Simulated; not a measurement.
# Geometry relaxation of MoSi2 (part 1 of 2)

The run: geometry relaxation of MoSi2 (slab, 12 atoms in the cell). Method and program: DFT PBEsol, scalar-relativistic, plane waves, PAW, no spin polarisation.

The structure derives from an entry of the Crystallography Open Database. The input holds or restrains some coordinates. It belongs to a series of runs on one base structure; here: clean slab, lower half held.

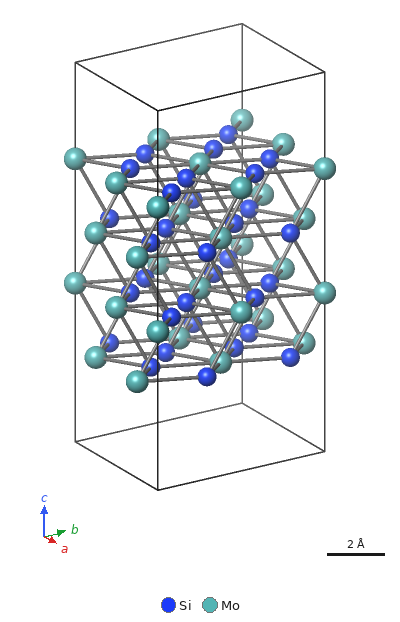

Figure 1. The input geometry (ball-and-stick view of the 2 × 2 repeat of the cell, with the vacuum cut short, seen slightly off an axis). An atom can appear more than once, as a periodic image.

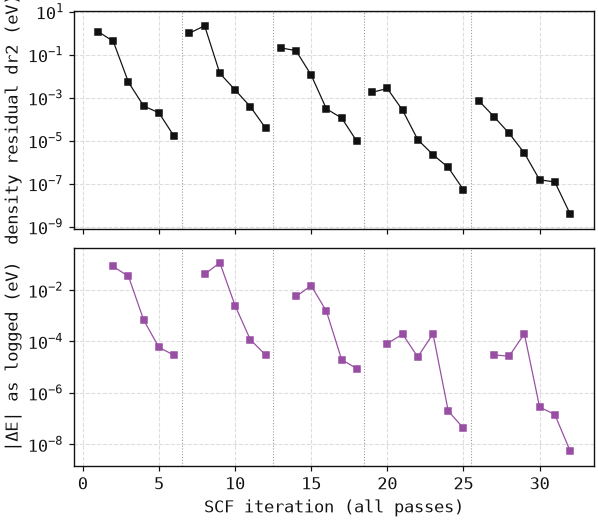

Figure 2. Convergence of the self-consistent field: density residual dr2 and size of the energy change against the SCF iteration. The dotted lines part the SCF passes of the relaxation: geometry steps, rejected trials and re-solves on a re-selected basis. The 5 passes take 6 to 7 iterations each, 32 in all.

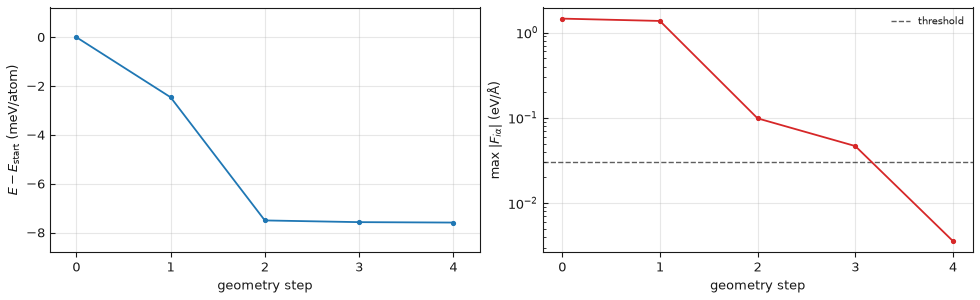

Figure 3. Progress of the restrained relaxation, step by step (the first geometry is step 0 here and step 1 in the log).

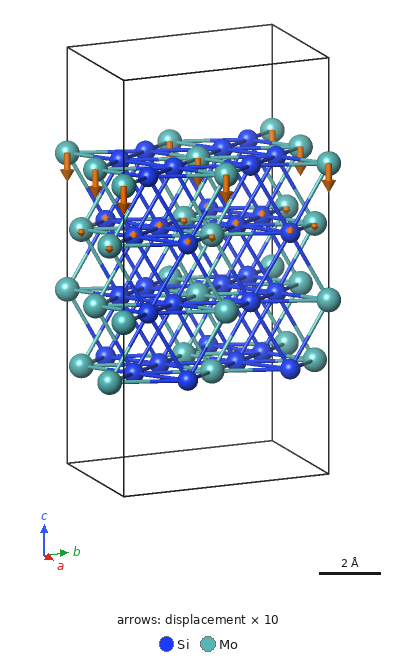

Figure 4. The starting structure with the displacements as orange arrows, magnified 10 times (ball-and-stick view of the 2 × 2 repeat of the cell, with the vacuum cut short, seen slightly off an axis). Mo12 moves most: 0.097 Å. By element the largest moves are Mo 0.097 Å, Si 0.022 Å. The cell doesn't change. Among the contacts that change: Si7–Mo12 2.599 → 2.495 Å, Si10–Si11 2.580 → 2.544 Å, Si4–Mo9 2.599 → 2.577 Å, Si10–Mo12 2.621 → 2.640 Å. After 4 geometry steps the energy has fallen by 7.6 meV per atom. Largest force component left free by the constraints: 1.5 eV/Å at the start, 0.0036 eV/Å at the end. (Atoms are counted from 1 in the order of the input.)

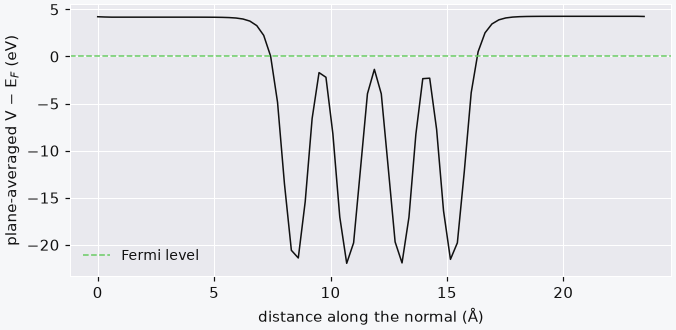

Figure 5. Plane average of the electrostatic potential energy of an electron across the cell, from the Fermi level. The vacuum level lies 4.27 eV above the Fermi level on the upper side and 4.18 eV on the lower.

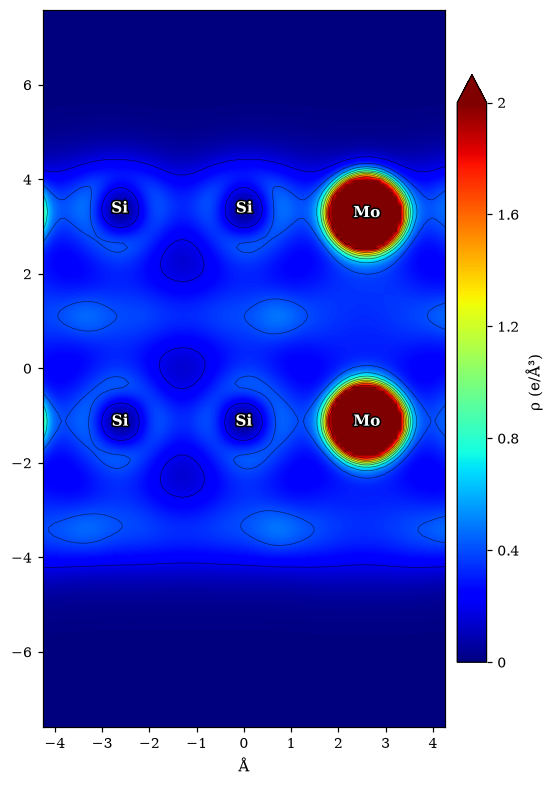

Figure 6. Valence pseudo-density on the (110) plane of the calculation cell, a cut from vacuum to vacuum. The section cuts through Si and Mo sites. Si–Mo (2.60 Å): ρ is about 0.41 e/Å³ halfway. Si–Si (2.62 Å): ρ is about 0.33 e/Å³ halfway, a local maximum along the line. Si–Mo (2.60 Å): ρ at the midpoint is about 0.41 e/Å³. The density dies away to nearly zero in the vacuum. In a PAW calculation such maps are meaningful between the atoms, not at the nuclei.

The input and output of the run follow.

## The input
```yaml
crystal:
  lattice:
    - [4.5114405016, 0.0, 0.0]
    - [-2.2557202508, 3.9106920069, 0.0]
    - [0.0, 0.0, 23.7671607523]
  atoms:
    - { symbol: Si, position: [0.1649403353, 0.3298806706, 0.3576363239] }
    - { symbol: Si, position: [0.8350596647, 0.6701193294, 0.3576363239] }
    - { symbol: Mo, position: [0.5, 0.0, 0.3576363239] }
    - { symbol: Si, position: [0.6649403353, 0.3298806706, 0.4525454413] }
    - { symbol: Si, position: [0.3350596647, 0.6701193294, 0.4525454413] }
    - { symbol: Mo, position: [0.0, 0.0, 0.4525454413] }
    - { symbol: Si, position: [0.1649403353, 0.3298806706, 0.5474545587] }
    - { symbol: Si, position: [0.8350596647, 0.6701193294, 0.5474545587] }
    - { symbol: Mo, position: [0.5, 0.0, 0.5474545587] }
    - { symbol: Si, position: [0.6649403353, 0.3298806706, 0.6423636761] }
    - { symbol: Si, position: [0.3350596647, 0.6701193294, 0.6423636761] }
    - { symbol: Mo, position: [0.0, 0.0, 0.6423636761] }
basis:
  ecutwfc: 420
kpoints:
  mp_grid: { grid: [9, 9, 1] }
hamiltonian:
  xc: pbesol
scf:
  occupations: { method: gaussian, width: 0.1 }
output:
  forces: true
  eigenvalues: true
  write_density: true
  write_potential: true
  elf: true
  volumetric_format: npy
relax:
  adjacent_minimum: "off"
  f_tol: 0.03
  max_steps: 70
  constraints: [{ sites: [0, 1, 2, 3, 4, 5] }]
efield:
  axis: 3
  dipole_correction: true
  ramp_width: 0.04
```

Command:
```bash
dft run input.yaml --threads 1 --pin off --max-ram 2560MiB --backend cpu --events-out ev --progress --plain --runs-dir out
```

## What the program printed
```
Engine: dft, x86_64-unknown-linux-gnu
Pseudopotentials: kind: paw
Pseudopotential: Si, paw, valence charge 4, recommended cutoff 420 eV (normal), Si.paw
Pseudopotential: Mo, paw, valence charge 14, recommended cutoff 420 eV (normal), Mo.paw
Functional definition: PBEsol
  exchange = pbesol_x
  correlation = pbesol_c
Crystal: 12 atoms, lattice volume = 419.321 Å³
Basis set: ecut = 420 eV, 8209 PW (Γ), exchange–correlation on 64×64×320 points (8 copies of the dense FFT grid, shifted against one another)
Bands: 56, of which v1, the nominal top of the filled ones, is band 44 counted from 1 (43 counted from 0)
Symmetry: 4 space group operations
k-points: 25 of 81
Non-local potential: Si, projectors of the file, l = 0: 2, l = 1: 2, l = 2: 2
Non-local potential: Mo, projectors of the file, l = 0: 3, l = 1: 2, l = 2: 2, l = 3: 1
PAW form: soft (Blöchl's): semilocal exchange-correlation on the pseudo side does not see the compensation charge
PAW frozen core: Si, regenerated for the run's functional, and the local potential with it (the file was generated under x = pbe(κ = 0.804, μ = 0.2195149727645171), c = pbe(β = 0.06672455060314922))
PAW frozen core: Mo, regenerated for the run's functional, and the local potential with it (the file was generated under x = pbe(κ = 0.804, μ = 0.2195149727645171), c = pbe(β = 0.06672455060314922))
PAW one-centre angular grid: Si, 110 points (default); XC on 64 Gauss nodes
PAW one-centre angular grid: Mo, 590 points (default); XC on 64 Gauss nodes
Initial density: superposition of atomic densities (neutral atoms: chi_scale 0, normalization atom), corrected by the library's trained network
Initial wavefunctions: pseudopotential atomic-orbital guess
Functional: x = pbesol(κ = 0.804, μ = 0.12345679012345678), c = pbesol(β = 0.046)
SCF iter   1: F=—  HF=-24563.689719 eV  |F-HF|=—  |Δ(HF+E_count)|=         —  Δρ=5.83e-3  dr2=1.18e0  ethr=1.77e-3  p=0.000 e·Å  D=6.47e-14 V/Å  ΔV_dip=-0.00 eV  dr2_dipole=8.91e-9  V_vac-E_F(+/−)=4.17/4.17 eV  ⟨swp⟩=11.0  Hψ=8276  notcnv=0
efield: sawtooth ramp at fractional position 0.9800 (placed from the atoms, in the widest stretch of the axis that holds none; the zero of the levels goes with the place), width 0.0400; the density the first Hamiltonian is built on has a dipole p = 0.000 e·Å; the dipole correction subtracts the counter field D = 6.47e-14 V/Å, which shifts the + side's vacuum level by -0.00 eV against the − side's; the planar-averaged density in the ramp window peaks in size at 2.0e-5 e/Å³
preconditioner: auto → LDOS  [metal: Δε(μ)=0.025 eV  Ē_g=6.521 eV  σ=0.100 eV  W_gap=0.14  n_scr=80 (ndim 8)  ℏωp=13.6 eV  f_vac=0.539  D(μ)=4.99/eV (n_scr^D=10)  β→1.0]
SCF iter   2: F=—  HF=-24563.608320 eV  |F-HF|=—  |Δ(HF+E_count)|=   8.14e-2  Δρ=3.55e-3  dr2=4.14e-1  ethr=1.34e-3  p=0.000 e·Å  D=2.59e-6 V/Å  ΔV_dip=-0.00 eV  dr2_dipole=6.06e-8  V_vac-E_F(+/−)=4.19/4.19 eV  ⟨swp⟩=3.2  Hψ=2411  notcnv=0  defer=84
SCF iter   3: F=—  HF=-24563.574574 eV  |F-HF|=—  |Δ(HF+E_count)|=   3.37e-2  Δρ=7.70e-4  dr2=5.13e-3  ethr=4.70e-4  p=-0.000 e·Å  D=-1.59e-6 V/Å  ΔV_dip=0.00 eV  dr2_dipole=6.44e-10  V_vac-E_F(+/−)=4.20/4.20 eV  ⟨swp⟩=2.0  Hψ=1925  notcnv=0  defer=84
SCF iter   4: F=—  HF=-24563.575242 eV  |F-HF|=—  |Δ(HF+E_count)|=   6.68e-4  Δρ=2.28e-4  dr2=4.04e-4  ethr=5.83e-6  p=0.000 e·Å  D=6.96e-7 V/Å  ΔV_dip=-0.00 eV  dr2_dipole=3.69e-12  V_vac-E_F(+/−)=4.20/4.20 eV  ⟨swp⟩=3.2  Hψ=2614  notcnv=0  defer=84
SCF iter   5: F=—  HF=-24563.575300 eV  |F-HF|=—  |Δ(HF+E_count)|=   5.78e-5  Δρ=1.16e-4  dr2=1.96e-4  ethr=4.60e-7  p=-0.000 e·Å  D=-1.91e-7 V/Å  ΔV_dip=0.00 eV  dr2_dipole=9.08e-11  V_vac-E_F(+/−)=4.19/4.19 eV  ⟨swp⟩=2.4  Hψ=2387  notcnv=0  defer=84
SCF iter   6: F=-24563.575265 eV  HF=-24563.575271 eV  |F-HF|=6.78e-6  |Δ(HF+E_count)|=   2.85e-5  Δρ=4.17e-5  dr2=1.56e-5  ethr=2.56e-8  p=0.000 e·Å  D=1.92e-7 V/Å  ΔV_dip=-0.00 eV  dr2_dipole=3.82e-11  V_vac-E_F(+/−)=4.19/4.19 eV  ⟨swp⟩=25.9  Hψ=17147  notcnv=0
SCF 1 converged in 6 iterations: F = -24563.575265 eV  dr2 = 1.56e-5
  greatest PAW one-centre occupation: 0.999 electrons in one spin orbital (limit 2), on the Mo atom at site 5 (counted from 0), in its partial waves of l = 0
relax step   1: F+E_penalty+E_count = -24563.57526465 eV  Δ(F+E_penalty+E_count) = +0.000e0 eV  max|allowed force component| = 1.457e0 eV/Å  Δτ_max = 0.0000 Å  (6 SCF iters, dr2 threshold 2.25e-5 eV, accepted)
Initial density: handed on by an earlier stage of this run
Initial wavefunctions: those handed on with the density
iter 1 solved again at ethr=1.03e-3 eV; its pass at ethr=3.10e-3 eV (dr2=9.04e-1 eV) is discarded
SCF iter   1: F=—  HF=-24563.676202 eV  |F-HF|=—  |Δ(HF+E_count)|=         —  Δρ=6.69e-3  dr2=9.87e-1  ethr=1.03e-3  p=0.000 e·Å  D=5.43e-8 V/Å  ΔV_dip=-0.00 eV  dr2_dipole=2.34e-1  V_vac-E_F(+/−)=4.32/4.32 eV  ⟨swp⟩=2.0  Hψ=5074  notcnv=0  defer=93
efield: sawtooth ramp at fractional position 0.9800 (handed on by an earlier solve), width 0.0400; the density the first Hamiltonian is built on has a dipole p = 0.000 e·Å; the dipole correction subtracts the counter field D = 5.43e-8 V/Å, which shifts the + side's vacuum level by -0.00 eV against the − side's; the planar-averaged density in the ramp window peaks in size at 1.1e-6 e/Å³
preconditioner: auto → LDOS  [metal: Δε(μ)=0.081 eV  Ē_g=6.568 eV  σ=0.100 eV  W_gap=0.39  n_scr=80 (ndim 8)  ℏωp=13.6 eV  f_vac=0.542  D(μ)=3.27/eV (n_scr^D=8)  β→1.0]
SCF iter   2: F=—  HF=-24563.716815 eV  |F-HF|=—  |Δ(HF+E_count)|=   4.06e-2  Δρ=5.85e-3  dr2=2.19e0  ethr=1.03e-3  p=-0.017 e·Å  D=-7.15e-3 V/Å  ΔV_dip=0.17 eV  dr2_dipole=4.17e-1  V_vac-E_F(+/−)=4.23/4.06 eV  ⟨swp⟩=3.4  Hψ=2636  notcnv=0  defer=93
SCF iter   3: F=—  HF=-24563.602480 eV  |F-HF|=—  |Δ(HF+E_count)|=   1.14e-1  Δρ=1.04e-3  dr2=1.34e-2  ethr=1.03e-3  p=-0.009 e·Å  D=-3.83e-3 V/Å  ΔV_dip=0.09 eV  dr2_dipole=4.11e-3  V_vac-E_F(+/−)=4.32/4.22 eV  ⟨swp⟩=2.5  Hψ=2137  notcnv=0  defer=98
SCF iter   4: F=—  HF=-24563.604941 eV  |F-HF|=—  |Δ(HF+E_count)|=   2.46e-3  Δρ=3.47e-4  dr2=2.28e-3  ethr=1.53e-5  p=-0.011 e·Å  D=-4.57e-3 V/Å  ΔV_dip=0.11 eV  dr2_dipole=2.37e-4  V_vac-E_F(+/−)=4.32/4.21 eV  ⟨swp⟩=2.7  Hψ=2303  notcnv=0  defer=98
SCF iter   5: F=—  HF=-24563.604825 eV  |F-HF|=—  |Δ(HF+E_count)|=   1.16e-4  Δρ=1.59e-4  dr2=3.80e-4  ethr=2.59e-6  p=-0.011 e·Å  D=-4.58e-3 V/Å  ΔV_dip=0.11 eV  dr2_dipole=3.31e-5  V_vac-E_F(+/−)=4.32/4.21 eV  ⟨swp⟩=2.2  Hψ=2130  notcnv=0  defer=98
SCF iter   6: F=-24563.604786 eV  HF=-24563.604796 eV  |F-HF|=9.15e-6  |Δ(HF+E_count)|=   2.95e-5  Δρ=6.27e-5  dr2=3.85e-5  ethr=1.14e-7  p=-0.011 e·Å  D=-4.74e-3 V/Å  ΔV_dip=0.11 eV  dr2_dipole=8.02e-10  V_vac-E_F(+/−)=4.32/4.21 eV  ⟨swp⟩=27.8  Hψ=18251  notcnv=0
SCF 2 converged in 6 iterations: F = -24563.604786 eV  dr2 = 3.85e-5
  greatest PAW one-centre occupation: 0.999 electrons in one spin orbital (limit 2), on the Mo atom at site 11 (counted from 0), in its partial waves of l = 0
relax step   2: F+E_penalty+E_count = -24563.60478636 eV  Δ(F+E_penalty+E_count) = -2.952e-2 eV  max|allowed force component| = 1.368e0 eV/Å  Δτ_max = 0.1819 Å  (6 SCF iters, dr2 threshold 1.00e-4 eV, accepted)
SCF iter   1: F=—  HF=-24563.675861 eV  |F-HF|=—  |Δ(HF+E_count)|=         —  Δρ=3.00e-3  dr2=2.05e-1  ethr=2.26e-3  p=-0.011 e·Å  D=-4.74e-3 V/Å  ΔV_dip=0.11 eV  dr2_dipole=6.59e-2  V_vac-E_F(+/−)=4.28/4.17 eV  ⟨swp⟩=3.5  Hψ=2374  notcnv=0  defer=84
efield: sawtooth ramp at fractional position 0.9800 (handed on by an earlier solve), width 0.0400; the density the first Hamiltonian is built on has a dipole p = -0.011 e·Å; the dipole correction subtracts the counter field D = -4.74e-3 V/Å, which shifts the + side's vacuum level by +0.11 eV against the − side's; the planar-averaged density in the ramp window peaks in size at 6.3e-7 e/Å³
preconditioner: auto → LDOS  [metal: Δε(μ)=0.031 eV  Ē_g=6.516 eV  σ=0.100 eV  W_gap=0.17  n_scr=80 (ndim 8)  ℏωp=13.6 eV  f_vac=0.540  D(μ)=4.27/eV (n_scr^D=10)  β→1.0]
SCF iter   2: F=—  HF=-24563.681400 eV  |F-HF|=—  |Δ(HF+E_count)|=   5.54e-3  Δρ=1.87e-3  dr2=1.53e-1  ethr=2.33e-4  p=-0.009 e·Å  D=-3.75e-3 V/Å  ΔV_dip=0.09 eV  dr2_dipole=1.92e-2  V_vac-E_F(+/−)=4.29/4.20 eV  ⟨swp⟩=2.2  Hψ=2443  notcnv=0  defer=89
SCF iter   3: F=—  HF=-24563.666774 eV  |F-HF|=—  |Δ(HF+E_count)|=   1.46e-2  Δρ=7.98e-4  dr2=1.11e-2  ethr=1.74e-4  p=-0.008 e·Å  D=-3.25e-3 V/Å  ΔV_dip=0.08 eV  dr2_dipole=1.66e-4  V_vac-E_F(+/−)=4.27/4.19 eV  ⟨swp⟩=2.1  Hψ=2010  notcnv=0  defer=89
SCF iter   4: F=—  HF=-24563.665298 eV  |F-HF|=—  |Δ(HF+E_count)|=   1.48e-3  Δρ=2.24e-4  dr2=2.98e-4  ethr=1.26e-5  p=-0.009 e·Å  D=-3.92e-3 V/Å  ΔV_dip=0.09 eV  dr2_dipole=5.57e-6  V_vac-E_F(+/−)=4.27/4.18 eV  ⟨swp⟩=3.0  Hψ=2310  notcnv=0  defer=84
SCF iter   5: F=—  HF=-24563.665317 eV  |F-HF|=—  |Δ(HF+E_count)|=   1.92e-5  Δρ=1.16e-4  dr2=1.12e-4  ethr=3.39e-7  p=-0.009 e·Å  D=-4.02e-3 V/Å  ΔV_dip=0.10 eV  dr2_dipole=2.39e-7  V_vac-E_F(+/−)=4.28/4.18 eV  ⟨swp⟩=2.4  Hψ=2233  notcnv=0  defer=84
SCF iter   6: F=-24563.665306 eV  HF=-24563.665309 eV  |F-HF|=2.71e-6  |Δ(HF+E_count)|=   8.62e-6  Δρ=3.16e-5  dr2=9.23e-6  ethr=1.14e-7  p=-0.009 e·Å  D=-4.04e-3 V/Å  ΔV_dip=0.10 eV  dr2_dipole=3.68e-7  V_vac-E_F(+/−)=4.27/4.18 eV  ⟨swp⟩=25.2  Hψ=16749  notcnv=0
SCF 3 converged in 6 iterations: F = -24563.665306 eV  dr2 = 9.23e-6
relax step   3: F+E_penalty+E_count = -24563.66530616 eV  Δ(F+E_penalty+E_count) = -6.052e-2 eV  max|allowed force component| = 9.869e-2 eV/Å  Δτ_max = 0.0759 Å  (6 SCF iters, dr2 threshold 1.00e-4 eV, accepted)
```
